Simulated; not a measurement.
**Run report: MgGe₈Sb₁₅Te₃₂, single-point calculation (part 1 of 3)**

- system: MgGe₈Sb₁₅Te₃₂ (defect cell, 56 atoms in the cell)
- method: DFT PBE, scalar-relativistic, plane waves, PAW, spin-polarised

The structure derives from a Materials Project entry.

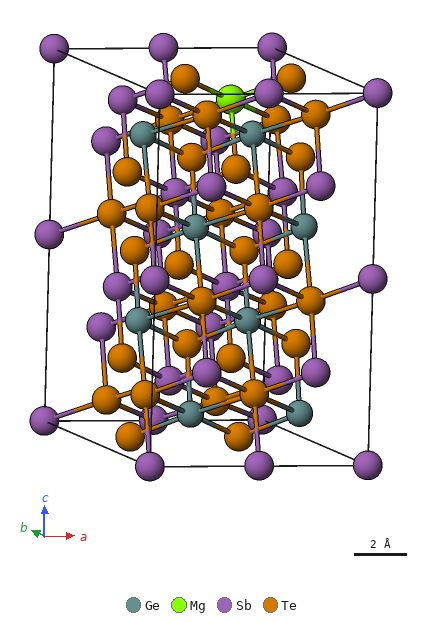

Figure 1. The structure as given in the input (ball-and-stick view of the cell of the calculation, seen slightly off an axis). An atom can appear more than once, as a periodic image.

**The input**
```yaml
crystal:
  lattice:
    - [8.61892, 0.0, -1.0e-06]
    - [-2.15473, -1.244034, -13.897081]
    - [0.0, 14.928408, -1.0e-06]
  atoms:
    - { symbol: Ge, position: [0.5720697339, 0.2906718116, 0.8557903184] }
    - { symbol: Ge, position: [0.3206901944, 0.2892403894, 0.606102968] }
    - { symbol: Ge, position: [0.0711492861, 0.2898970826, 0.3566362475] }
    - { symbol: Ge, position: [0.8209093805, 0.2888782085, 0.1051321966] }
    - { symbol: Ge, position: [0.0693427465, 0.2897145006, 0.8563471282] }
    - { symbol: Ge, position: [0.8200236257, 0.2894957402, 0.6062679775] }
    - { symbol: Ge, position: [0.5707106725, 0.2872248801, 0.3557361735] }
    - { symbol: Ge, position: [0.3203966362, 0.2889163668, 0.1049398323] }
    - { symbol: Mg, position: [0.6816616468, 0.7250043904, 0.8951836839], spin: 0.2 }
    - { symbol: Sb, position: [0.4333168953, 0.7171294974, 0.6466648929] }
    - { symbol: Sb, position: [0.1811561306, 0.7189662263, 0.3943967687] }
    - { symbol: Sb, position: [0.9308271394, 0.7166228772, 0.1416922555] }
    - { symbol: Sb, position: [0.1802802433, 0.716315779, 0.8962820862] }
    - { symbol: Sb, position: [0.9296384731, 0.7180929862, 0.6462658335] }
    - { symbol: Sb, position: [0.6805423492, 0.718318144, 0.3934068291] }
    - { symbol: Sb, position: [0.4297233643, 0.7170628799, 0.1417453244] }
    - { symbol: Sb, position: [0.2509570174, 0.0060645147, 0.7502087697] }
    - { symbol: Sb, position: [0.0016712674, 0.0057237402, 0.500498901] }
    - { symbol: Sb, position: [0.7517668898, 0.0067786042, 0.2498341022] }
    - { symbol: Sb, position: [0.5032201712, 0.0057131294, 0.0006149474] }
    - { symbol: Sb, position: [0.7511635914, 0.0048235931, 0.751038463] }
    - { symbol: Sb, position: [0.5006916587, 0.0061971551, 0.500580084] }
    - { symbol: Sb, position: [0.252126598, 0.0068887408, 0.2508938235] }
    - { symbol: Sb, position: [0.002717431, 0.0075284173, -0.0003088054] }
    - { symbol: Te, position: [0.344838809, 0.3893691253, 0.7818028668] }
    - { symbol: Te, position: [0.0941515329, 0.390720849, 0.5322117233] }
    - { symbol: Te, position: [0.8451634058, 0.3883485536, 0.2803072622] }
    - { symbol: Te, position: [0.5953634551, 0.3911916491, 0.0309265216] }
    - { symbol: Te, position: [0.8451138274, 0.3923184181, 0.7809323207] }
    - { symbol: Te, position: [0.5955361064, 0.3886860757, 0.5305631586] }
    - { symbol: Te, position: [0.3453496633, 0.3887817243, 0.2811837968] }
    - { symbol: Te, position: [0.09489174, 0.3880990187, 0.0325002019] }
    - { symbol: Te, position: [0.8970790117, 0.6039507016, 0.9664795982], spin: 0.2 }
    - { symbol: Te, position: [0.6542034152, 0.6041867222, 0.72337677], spin: 0.2 }
    - { symbol: Te, position: [0.4010410124, 0.5969301975, 0.4674854072] }
    - { symbol: Te, position: [0.1511554513, 0.5968541054, 0.2183538177] }
    - { symbol: Te, position: [0.4094869169, 0.6042597749, 0.9671280213], spin: 0.2 }
    - { symbol: Te, position: [0.1517402005, 0.5959409378, 0.7186186264] }
    - { symbol: Te, position: [0.9014464513, 0.598146691, 0.4677392627] }
    - { symbol: Te, position: [0.6501882866, 0.5962729719, 0.2160167747] }
    - { symbol: Te, position: [0.4709033388, 0.8640307016, 0.8233758038] }
    - { symbol: Te, position: [0.2172276163, 0.8669170931, 0.5725449423] }
    - { symbol: Te, position: [0.9669495314, 0.866497897, 0.3228898567] }
    - { symbol: Te, position: [0.717168987, 0.8638281477, 0.0677463282] }
    - { symbol: Te, position: [0.9604998846, 0.8642737708, 0.8231779044] }
    - { symbol: Te, position: [0.716879641, 0.8656991323, 0.5722404312] }
    - { symbol: Te, position: [0.4673301049, 0.8664912889, 0.3232806801] }
    - { symbol: Te, position: [0.2164016718, 0.8667388164, 0.0724438025] }
    - { symbol: Te, position: [0.7826490348, 0.1322061341, 0.9274900254] }
    - { symbol: Te, position: [0.5315395668, 0.1306071788, 0.677625031] }
    - { symbol: Te, position: [0.2821585359, 0.132005752, 0.4270615013] }
    - { symbol: Te, position: [0.0331794962, 0.1317529283, 0.1770480508] }
    - { symbol: Te, position: [0.2843132758, 0.1314982451, 0.9275441297] }
    - { symbol: Te, position: [0.0317633998, 0.1307419064, 0.6780271503] }
    - { symbol: Te, position: [0.7823310083, 0.1314200792, 0.4267668697] }
    - { symbol: Te, position: [0.5335593005, 0.1313750767, 0.1777193129] }
magnetization:
  spin_polarized: true
basis:
  ecutwfc: 420
  fft_grid_basis: typed
kpoints:
  mp_grid: { grid: [2, 1, 1] }
hamiltonian:
  xc: pbe
  pseudopotentials: { kind: paw }
scf:
  occupations: { method: gaussian, width: 0.05 }
output:
  forces: true
  stress: false
  eigenvalues: true
  bader: true
  write_density: true
  volumetric_format: npy
  populations: true
```

Launched with:
```bash
dft run input.yaml --threads 8 --pin off --max-ram 16384MiB --backend cpu --events-out ev --progress --plain --runs-dir out
```

**Log**
```
Engine: dft, x86_64-unknown-linux-gnu
Pseudopotentials: kind: paw
Pseudopotential: Ge, paw, valence charge 14, recommended cutoff 420 eV (normal), Ge.paw
Pseudopotential: Mg, paw, valence charge 10, recommended cutoff 420 eV (normal), Mg.paw
Pseudopotential: Sb, paw, valence charge 15, recommended cutoff 420 eV (normal), Sb.paw
Pseudopotential: Te, paw, valence charge 16, recommended cutoff 420 eV (normal), Te.paw
Functional definition: PBE
  parameter kappa = 0.804
  parameter beta = 0.06672455060314922
  exchange = pbe_x(kappa = kappa, mu = beta*pi^2/3)
  correlation = pbe_c(beta = beta)
Crystal: 56 atoms, lattice volume = 1788.092 Å³
Basis set: ecut = 420 eV, 34933 PW (Γ), exchange–correlation on 120×192×200 points (8 copies of the dense FFT grid, shifted against one another)
Bands: 516, of which v1, the nominal top of the filled ones, is band 430 counted from 1 (429 counted from 0)
Symmetry: 1 space group operations
Space group: P1 (ITA 1), of the structure as read, at distance tolerance 1.2e-4 Å
Magnetic group: BNS 1.1 (UNI 1), of the structure as read, at distance tolerance 1.2e-4 Å
k-points: 2
Non-local potential: Ge, projectors of the file, l = 0: 2, l = 1: 2, l = 2: 3, l = 3: 1
Non-local potential: Mg, projectors of the file, l = 0: 3, l = 1: 2, l = 2: 1
Non-local potential: Sb, projectors of the file, l = 0: 2, l = 1: 2, l = 2: 2, l = 3: 2
Non-local potential: Te, projectors of the file, l = 0: 2, l = 1: 2, l = 2: 2, l = 3: 2
PAW form: soft (Blöchl's): semilocal exchange-correlation on the pseudo side does not see the compensation charge
PAW one-centre angular grid: Ge, 590 points (default); XC on 64 Gauss nodes
PAW one-centre angular grid: Mg, 110 points (default); XC on 64 Gauss nodes
PAW one-centre angular grid: Sb, 590 points (default); XC on 64 Gauss nodes
PAW one-centre angular grid: Te, 590 points (default); XC on 64 Gauss nodes
Initial density: superposition of atomic densities (chi_scale 0.1, normalization cell, long waves kept (reshape's long-wave potential 0.25 eV rms))
Starting moments: Σ|m| = 0.8 μB on 4 of 56 sites
Initial wavefunctions: pseudopotential atomic-orbital guess
Functional: x = pbe(κ = 0.804, μ = 0.2195149727645171), c = pbe(β = 0.06672455060314922)
iter 1 solved again at ethr=2.66e-3 eV; its pass at ethr=3.10e-3 eV (dr2=2.28e1 eV) is discarded
SCF iter   1: F=—  HF=-356919.976403 eV  |F-HF|=—  |Δ(HF+E_count)|=         —  Δρ=9.91e-3 (↑8.63e-3 ↓9.91e-3)  dr2=2.29e1  dr2_m=1.63e-1  M=0.000 μB ∫|m|=0.092 μB  β_m=0.30  ethr=2.66e-3  ⟨swp⟩=2.8  Hψ=10955  notcnv=0
preconditioner: auto → Resta (q_TF=auto, 2.414 Å⁻¹)  ε∞=4.5  [insulator: Δε(μ)=0.290 eV  Ē_g=8.176 eV  σ=0.050 eV  W_gap=1.00  n_scr=430 (ndim 8)  ℏωp=15.2 eV  f_vac=0.009  D(μ)=0.00/eV (n_scr^D=0)  ε∞_Penn≈4.5]
spin=Collinear: Resta preconditioning applied to the charge; magnetization (m = ρ↑ − ρ↓) channel mixes plain (no charge-response kernel on spin).
SCF iter   2: F=—  HF=-356917.585189 eV  |F-HF|=—  |Δ(HF+E_count)|=    2.39e0  Δρ=6.81e-3 (↑6.11e-3 ↓6.81e-3)  dr2=4.88e0  dr2_m=8.10e-2  M=0.000 μB ∫|m|=0.076 μB  β_m=0.30  ethr=2.66e-3  ⟨swp⟩=2.0  Hψ=4786  notcnv=0  defer=62
SCF iter   3: F=—  HF=-356916.951757 eV  |F-HF|=—  |Δ(HF+E_count)|=   6.33e-1  Δρ=4.02e-3 (↑3.70e-3 ↓4.02e-3)  dr2=1.07e0  dr2_m=4.02e-2  M=0.000 μB ∫|m|=0.066 μB  β_m=0.30  ethr=5.68e-4  ⟨swp⟩=4.0  Hψ=3177  notcnv=0  defer=301
SCF iter   4: F=—  HF=-356916.877751 eV  |F-HF|=—  |Δ(HF+E_count)|=   7.40e-2  Δρ=1.83e-3 (↑1.77e-3 ↓1.83e-3)  dr2=1.60e-1  dr2_m=2.01e-2  M=0.000 μB ∫|m|=0.046 μB  β_m=0.30  ethr=1.24e-4  ⟨swp⟩=3.5  Hψ=3492  notcnv=0  defer=320
SCF iter   5: F=—  HF=-356916.892896 eV  |F-HF|=—  |Δ(HF+E_count)|=   1.51e-2  Δρ=9.33e-4 (↑9.33e-4 ↓8.89e-4)  dr2=3.17e-2  dr2_m=1.00e-2  M=0.000 μB ∫|m|=0.036 μB  β_m=0.30  ethr=1.87e-5  ⟨swp⟩=2.0  Hψ=3474  notcnv=0  defer=320
SCF iter   6: F=—  HF=-356916.896068 eV  |F-HF|=—  |Δ(HF+E_count)|=   3.17e-3  Δρ=5.98e-4 (↑5.94e-4 ↓5.98e-4)  dr2=6.68e-3  dr2_m=5.01e-3  M=0.000 μB ∫|m|=0.028 μB  β_m=0.30  ethr=3.69e-6  ⟨swp⟩=2.0  Hψ=2924  notcnv=0  defer=320
SCF iter   7: F=—  HF=-356916.898034 eV  |F-HF|=—  |Δ(HF+E_count)|=   1.97e-3  Δρ=4.16e-4 (↑4.16e-4 ↓3.99e-4)  dr2=1.40e-3  dr2_m=2.51e-3  M=0.000 μB ∫|m|=0.022 μB  β_m=0.30  ethr=7.78e-7  ⟨swp⟩=2.0  Hψ=2134  notcnv=0  defer=320
Mixer restart at iter 7: flushing history
spin-set hold released at iteration 7 (site moments contracting): the magnetisation degrees of freedom join the quasi-Newton model from the next iteration; the mixer history was flushed
SCF iter   8: F=—  HF=-356916.898598 eV  |F-HF|=—  |Δ(HF+E_count)|=   5.64e-4  Δρ=2.97e-4 (↑2.97e-4 ↓2.84e-4)  dr2=7.74e-4  dr2_m=1.25e-3  M=0.000 μB ∫|m|=0.017 μB  β_m=0.65  ethr=1.63e-7  ⟨swp⟩=2.0  Hψ=2656  notcnv=0  defer=320
SCF iter   9: F=—  HF=-356916.899610 eV  |F-HF|=—  |Δ(HF+E_count)|=   1.01e-3  Δρ=3.78e-5 (↑3.78e-5 ↓3.34e-5)  dr2=7.70e-4  dr2_m=2.45e-6  M=-0.000 μB ∫|m|=0.005 μB  β_m=0.58  ethr=9.02e-8  ⟨swp⟩=2.0  Hψ=3462  notcnv=0  defer=320
SCF iter  10: F=—  HF=-356916.899621 eV  |F-HF|=—  |Δ(HF+E_count)|=   1.17e-5  Δρ=2.03e-5 (↑2.02e-5 ↓2.03e-5)  dr2=5.23e-5  dr2_m=9.43e-7  M=-0.000 μB ∫|m|=0.003 μB  β_m=0.79  ethr=8.97e-8  ⟨swp⟩=2.0  Hψ=2035  notcnv=0  defer=320
SCF iter  11: F=—  HF=-356916.899428 eV  |F-HF|=—  |Δ(HF+E_count)|=   1.93e-4  Δρ=9.25e-6 (↑9.25e-6 ↓9.20e-6)  dr2=3.12e-5  dr2_m=9.66e-8  M=-0.000 μB ∫|m|=0.001 μB  β_m=0.79  ethr=6.09e-9  ⟨swp⟩=2.0  Hψ=2504  notcnv=0  defer=320
SCF iter  12: F=—  HF=-356916.899438 eV  |F-HF|=—  |Δ(HF+E_count)|=   9.65e-6  Δρ=3.45e-6 (↑3.45e-6 ↓3.37e-6)  dr2=8.64e-6  dr2_m=9.12e-9  M=-0.000 μB ∫|m|=0.000 μB  β_m=0.69  ethr=3.63e-9  ⟨swp⟩=2.0  Hψ=2314  notcnv=0  defer=320
SCF iter  13: F=—  HF=-356916.899438 eV  |F-HF|=—  |Δ(HF+E_count)|=   1.59e-7  Δρ=1.34e-6 (↑1.34e-6 ↓1.22e-6)  dr2=6.64e-7  dr2_m=3.50e-9  M=0.000 μB ∫|m|=0.000 μB  β_m=0.64  ethr=1.01e-9  ⟨swp⟩=2.0  Hψ=2090  notcnv=0  defer=320
SCF iter  14: F=—  HF=-356916.899438 eV  |F-HF|=—  |Δ(HF+E_count)|=   7.44e-8  Δρ=6.50e-7 (↑6.50e-7 ↓6.07e-7)  dr2=3.75e-8  dr2_m=1.58e-9  M=0.000 μB ∫|m|=0.000 μB  β_m=0.75  ethr=1.16e-11  ⟨swp⟩=11.8  Hψ=12107  notcnv=0
SCF iter  15: F=-356916.899438 eV  HF=-356916.899438 eV  |F-HF|=8.44e-9  |Δ(HF+E_count)|=   5.01e-8  Δρ=2.85e-7 (↑2.85e-7 ↓2.81e-7)  dr2=1.29e-8  dr2_m=2.34e-10  M=0.000 μB ∫|m|=0.000 μB  ethr=4.36e-12  ⟨swp⟩=3.0  Hψ=4079  notcnv=0
SCF 1 converged in 15 iterations: F = -356916.899438 eV  dr2 = 1.29e-8
  greatest PAW one-centre occupation: 1.000 electrons in one spin orbital (limit 2), on the Mg atom at site 8 (counted from 0), in its partial waves of l = 0
```

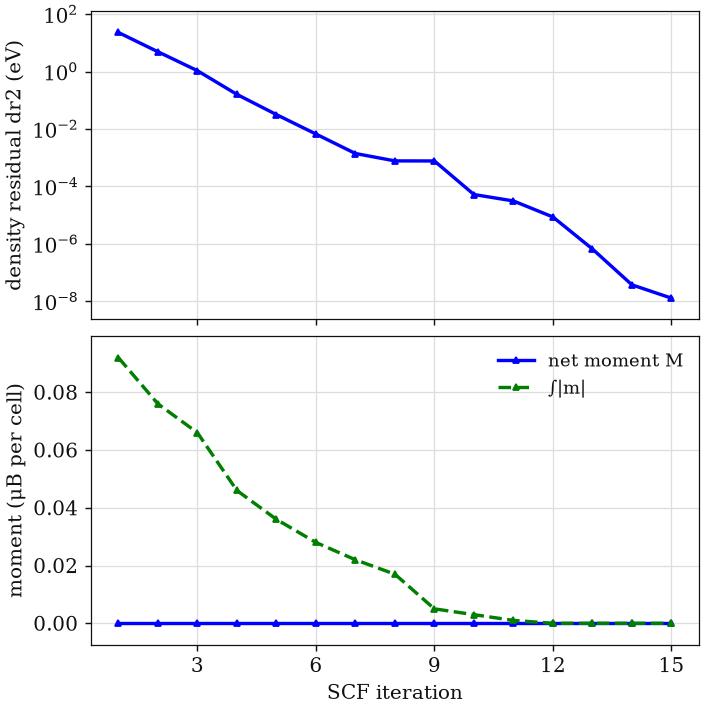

Figure 2. Convergence of the self-consistent field: density residual dr2 and magnetic moment against the SCF iteration. The residual falls at every step. The net moment stays at 0.0 μB per cell, and ∫|m| falls to zero.

```
WARN: the starting moments were not kept: the SCF closed with an absolute magnetisation of 7.1e-5 μB, where they sum to 0.8 μB in size (4 sites). That is at most 0.1 of that sum. Measured as dr2_m measures the in/out step, that magnetisation stands 4.9e-11 eV from none, at or under the dr2_threshold of 1.0e-7 eV: it is no larger than a step whose dr2_m would equal this threshold. The system may hold no moment; this SCF shows only that its start led to no more than that. To try another start: raise the starting moments (crystal.atoms[].spin, magnetization.per_species, magnetization.initial_magnetization, or on a non-collinear deck that types none of these the spinor_matrix: blocks that start its atoms; where the total moment is fixed, keep their sum and leave initial_magnetization as it is; typed ones take the place of any that the run laid by itself, positive ones on a crystal's lanthanoids without a Hubbard term where scf.initial_density.shell_occupations: [] is typed) or, if the notice of its spin-set hold's release reads "site moments contracting" or "site moments show no strong build", lengthen the hold (scf.mixing.spin_hold: { on: { confirm: 4 } }). Each may lead to a state that holds a moment. A second SCF, from the converged charge density, with the starting moments and any scf.initial_density.shell_occupations laid on it anew, would have followed, and was not run: the deck does not ask for one (magnetization.retry_lost_moments is false, the default). To let it run, set magnetization.retry_lost_moments: true and run the deck again, where that key's refused combinations let it; where memory then withholds it, that run's warning says so.
SCF converged after 15 iterations
Magnetization: 0.0000 μB (429.5000 up, 429.5000 down)
Absolute magnetization: 0.0001 μB (∫|ρ↑−ρ↓|, with the PAW one-centre terms)
Spin contamination: 0.0000 ħ² per cell (⟨S²⟩ above its minimum at these occupations)
Per-site moments (μB) at R_I (Å): [(5.867092446746061e-8, 1.1738649072953458), (5.908983526884861e-8, 1.1753161101122915), (1.1562073852999697e-7, 1.1720364451393932), (1.369142842851412e-7, 1.164699566992585), (8.012659891517767e-8, 1.1748769845645457), (5.7518623061664345e-8, 1.1731162407371918), (1.6118082163847568e-7, 1.1779152128456263), (1.4350681633589873e-7, 1.1671205261912496), (-7.193400171419677e-7, 1.2131615341755295), (1.7525689352899583e-6, 1.218578374930128), (2.6890695589366784e-7, 1.2370982505449781), (1.6875694434028594e-6, 1.2084264566312273), (3.267072056108502e-6, 1.2155608885292177), (1.7494286375027983e-6, 1.2172460860315397), (1.2276866558012705e-7, 1.2400430544990313), (1.7330252359345953e-6, 1.2058450268532683), (2.9390019548453066e-7, 1.2478931507805915), (3.8377486412002707e-7, 1.254032658317348), (2.2551054502507483e-7, 1.2466734906156507), (2.2326095773940193e-7, 1.2519813381424871), (4.067707688996544e-7, 1.2529660752079856), (4.3254868645716337e-7, 1.2498483787697767), (1.4501989797459694e-7, 1.2474518076892858), (2.2584476885591684e-7, 1.2477299921924287), (-1.3658310427540615e-7, 1.1741010541723866), (9.560949862202878e-8, 1.1736051467220652), (-8.236398849389774e-8, 1.1752768386986792), (-4.7205824311804305e-8, 1.1775451867697098), (3.368378091045562e-8, 1.1738649072953458), (1.4156075694315782e-8, 1.1731162407371918), (-5.769671839257151e-8, 1.1720364451393932), (-1.625302809451782e-7, 1.164699566992585), (-5.208955059390589e-6, 1.2084264566312273), (-5.155842610614772e-6, 1.2131615341755295), (-8.738573536923031e-8, 1.2400430544990313), (-7.482829511147789e-8, 1.2382597232439563), (-5.133260821959118e-6, 1.2058450268532683), (-3.3197072291440626e-7, 1.2393790175362338), (-8.053740257360897e-8, 1.2370982505449781), (-2.788492343555625e-7, 1.2406868039116612), (3.129275393439215e-7, 1.2887224022482153), (5.080948267444367e-8, 1.2969534714792803), (-5.633886990946605e-8, 1.29692694884668), (2.1622502240454335e-7, 1.2712959456502901), (3.0159778747826764e-7, 1.2865324337676223), (-1.7830540398105893e-7, 1.3023922058763737), (-5.486270134023247e-8, 1.2969398535568144), (-1.8098145152378418e-7, 1.3038979619769504), (4.210999823699943e-9, 1.251937076459538), (5.042625055406059e-7, 1.2478931507805915), (2.9675085414030755e-7, 1.2474518076892858), (-1.0679516685266504e-8, 1.2509001499984262), (-1.0860147053999006e-7, 1.2477299921924287), (4.7102213500101957e-7, 1.2496696640041713), (4.1967446776604035e-7, 1.2499430793255029), (2.6861321586506813e-8, 1.2466734906156507)]
Free energy (F): -356916.899438 eV
Harris-Foulkes:  -356916.899438 eV  (|F-HF|=8.44e-9)
Internal energy: -356916.899423 eV  (E = F + TS)
E sigma→0 (E₀):  -356916.899431 eV
Entropy (-TS):   -0.000015 eV (-0.000 meV/atom)
Fermi energy:    8.455541 eV
--- Per-component energies (eV) ---
  E_band       = -12826.676959
  E_kinetic    = 9794.187590
  E_local      = -87875.774926  (includes V_loc(G=0)·N_el)
  E_nonlocal   = -1103.824876
  E_hartree    = 46830.724148
  E_xc         = -6670.987524
  E_vxc        = -5304.674889  (∫ρ·V_xc dr)
  E_paw        = -234216.350707  (= ΣΔE_a)
  E_vpaw       = -21998.036780  (= ΣTr[D̂ρ^β])
  E_aug_tail   = -0.003311  (compensation charges beyond the density's cutoff)
  E_ewald      = -83674.869818
  E_smearing   = -0.000015  (= −TS)
  E_closure    = 0.000000  (closes the sum)
  Σ components = -356916.899438   (vs F -356916.899438, Δ=0.00e0)
```

The run behind this (56 atoms in its input) took 3.7 min of wall time on 8 threads of AMD EPYC 7R43 (Zen 3), with a peak memory of 12 GiB. The host was shared, and the program was a development build.
